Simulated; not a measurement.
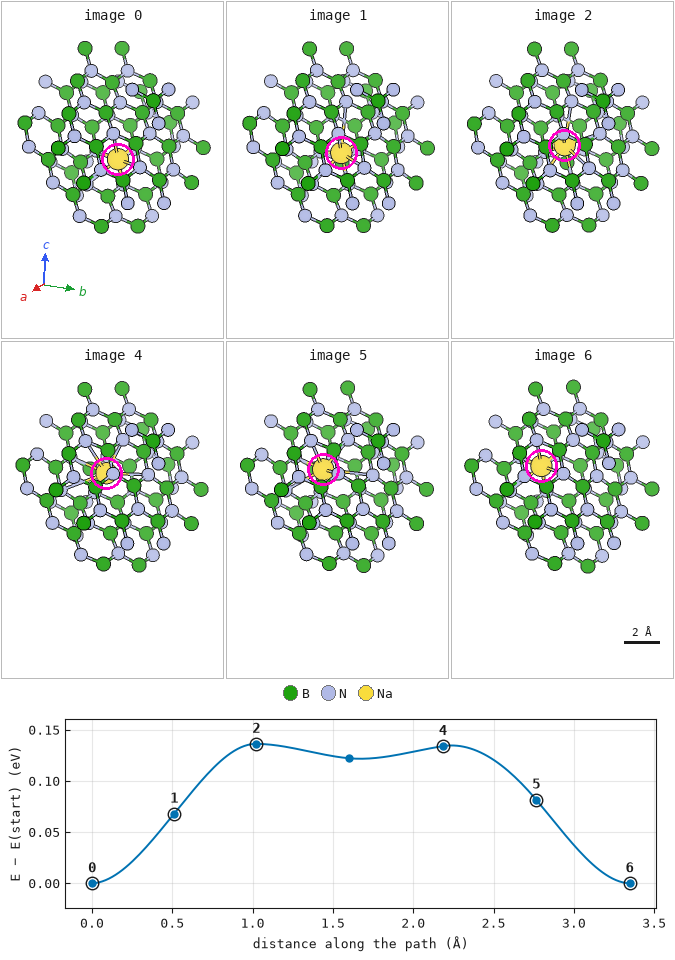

A nudged-elastic-band calculation for a defect cell of composition NaB16N16 (cell charge +1) (33 atoms in the cell). Images are numbered from 0 (start) to 6 (end). The picture is a ball-and-stick view of the atoms within 5.4 Å of the middle of the path, seen slightly off an axis. The moving atom is ringed, with any periodic copies. Bonds to atoms that aren't drawn are left out.

Level of theory: DFT PBE+D3(BJ), scalar-relativistic, plane waves, PAW. Run with plane-wave cutoff 420 eV; k-point mesh 2 × 2 × 2; Gaussian smearing 0.02 eV; 5 movable images; climbing image.

> What happens along the path, and what is the barrier?

The path has more than one stage, and so few images may leave a stage unresolved. The Na atom travels furthest, 2.49 Å from end to end, along [0 −1 1], on a path that bends up to 0.71 Å away from the straight line. At the highest image its nearest neighbour (N) is 2.21 Å away, against 2.19 Å at the start, and the surrounding atoms stand up to 0.19 Å off the mean of their end positions. The two ends have the same energy, and the highest point, image 2, lies 0.136 eV above the start. The profile has 2 maxima (images 2, 4) with a dip at image 3 (+0.122 eV), so the process runs in steps. The band converged in 12 iterations. The largest component of the band force went from 1.9 to 0.021 eV/Å. The climbing image converged on the top of the path. Its curvatures weren't checked.

Limits of the set-up: the periodic images lie only 6.7 Å apart, so the values are limited by the cell's size; the cell is charged, on a uniform background, and energies carry no finite-size correction.

Timing: a run of the PBE+D3(BJ) path search behind this (33 atoms in its input) took 6.5 min of wall time on 4 threads of Arm Neoverse V1, with a peak memory of 1.4 GiB. Command: `dft run input.yaml --threads 4 --pin off --max-ram 8192MiB --backend cpu --events-out ev --progress --plain --runs-dir out`. The host was shared, so the time is rough. The program was a development build.
